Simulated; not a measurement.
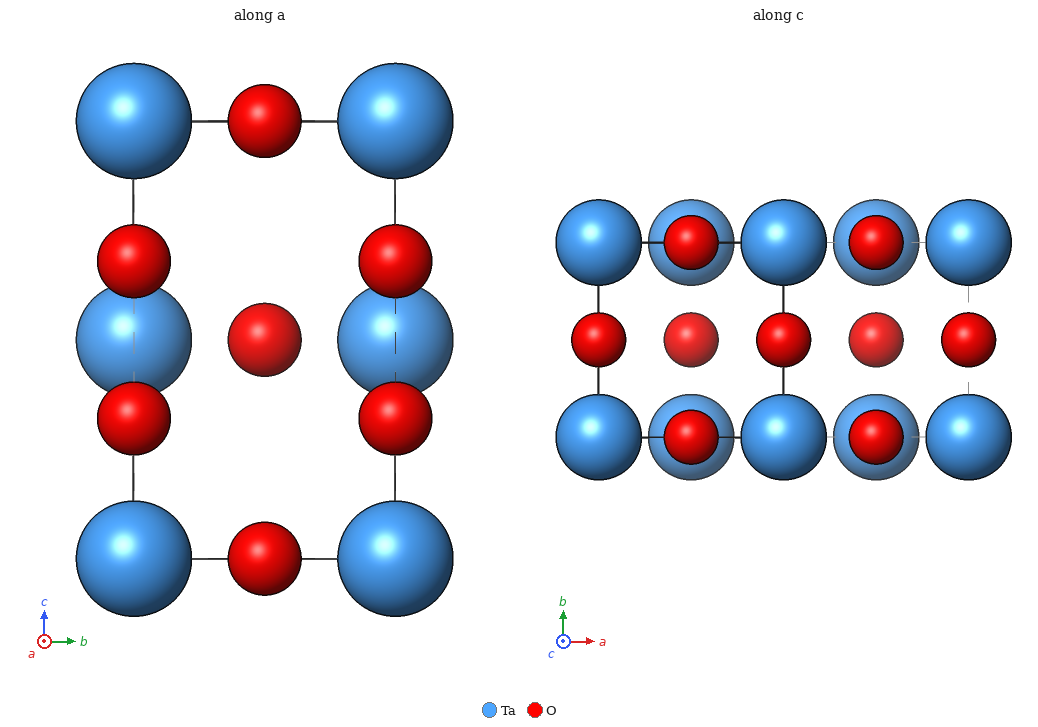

The crystal in a spheres-only representation, seen along the a axis and along the c axis. The structure is repeated 2×1×1 times; solid lines mark one simulation cell.

Input
```yaml
crystal:
  lattice:
    - [3.6656528721, 0.0, 0.0]
    - [0.0, 3.8573466781, 0.0]
    - [0.0, 0.0, 6.4561877307]
  atoms:
    - { symbol: Ta, position: [0.5, 0.0, 0.5] }
    - { symbol: Ta, position: [0.0, 0.0, 0.0] }
    - { symbol: O, position: [0.5, 0.5, 0.5] }
    - { symbol: O, position: [0.0, 0.0, 0.6796671575] }
    - { symbol: O, position: [0.0, 0.5, 0.0] }
    - { symbol: O, position: [0.5, 0.0, 0.0] }
    - { symbol: O, position: [0.0, 0.0, 0.3203328425] }
basis:
  ecutwfc: 500
kpoints:
  mp_grid: { grid: [8, 8, 4] }
hamiltonian:
  xc: r2scan
scf:
  occupations: { method: gaussian, width: 0.05 }
output:
  eigenvalues: true
phonons:
  method: fd
  supercell: [1, 1, 1]
  amplitude: 0.02
  eigenvectors: true
  dielectric: false
```
Run as:
```sh
dft run input.yaml --threads 2 --pin off --max-ram 5120MiB --backend cpu --events-out ev --progress --plain --runs-dir out
```

Calculation details: DFT r2SCAN, scalar-relativistic, plane waves, PAW; a basis cut at 500 eV, k-point mesh 8×8×4, Gaussian smearing of 0.05 eV, no spin polarisation.

### Classify it as metallic or gapped, with the value.

A semiconductor at this level, with a gap of 0.64 eV on the k-mesh (the true edges may lie between mesh points, so the gap can be somewhat smaller).

The structure comes from a structure listed in the Materials Project. Earlier steps of the study, as a rule a relaxation of our own, may have changed the cell and positions, so they can lie some per cent off the listed ones. It was the input of a calculation with the program.

The r2SCAN phonon run behind this took 3.1 min of wall time on 2 threads of virtual AMD Turin (Zen 5), with a peak memory of 0.99 GiB. The host was shared, so the time is rough. The program was a development build.
